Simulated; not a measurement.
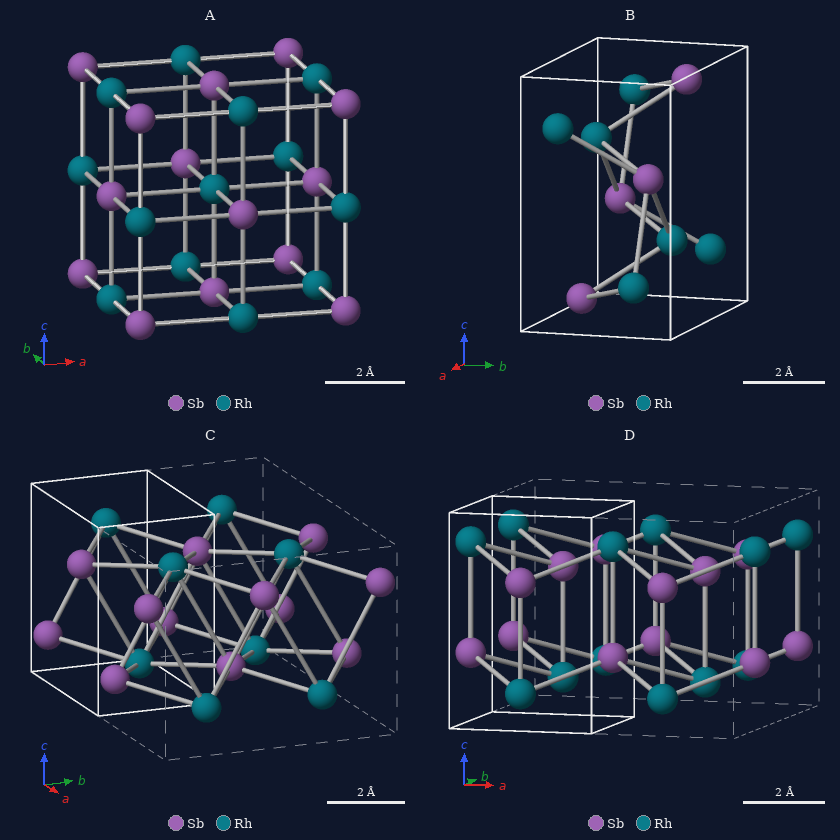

Four structures of SbRh, each relaxed to rest (conventional cells in solid outline, small ones repeated, each panel with its own scale). Method: DFT PBE, scalar-relativistic, plane waves, PAW, without spin polarisation.

### What are the structures shown?

A: rock salt (NaCl type), Fm-3m; B: 8 atoms a cell on a primitive orthorhombic lattice, Pnma; C: 4 atoms a cell on a primitive orthorhombic lattice, Pmma; D: 4 atoms a cell on a primitive tetragonal lattice, P4/nmm.

### Rank them by energy, lowest first.

B, then D (+116 meV/atom), C (+331 meV/atom) and A (+381 meV/atom), energies at zero smearing.

### Collect the results in a table.

| panel | structure | E − E(lowest) (meV/atom) | volume (Å³/atom) | gap (eV) |
| --- | --- | --- | --- | --- |
| B | Pnma | 0 | 19.0 | metal |
| D | P4/nmm | 116 | 18.7 | metal |
| C | Pmma | 331 | 18.8 | metal |
| A | Fm-3m | 381 | 19.9 | metal |

Some of these may be structure types tried for this composition rather than known phases, and the most stable form need not be among them. Gaps are taken on the k-mesh, the band path or extra points of each run.

Time and hardware: 4 timed runs behind this (PBE cell relaxation; inputs of 2 to 8 atoms) took 30 s to 9.8 min of wall time each, on one thread of various Arm Neoverse and Intel Xeon processors. The hosts were shared, so the times are rough. The program was a development build.
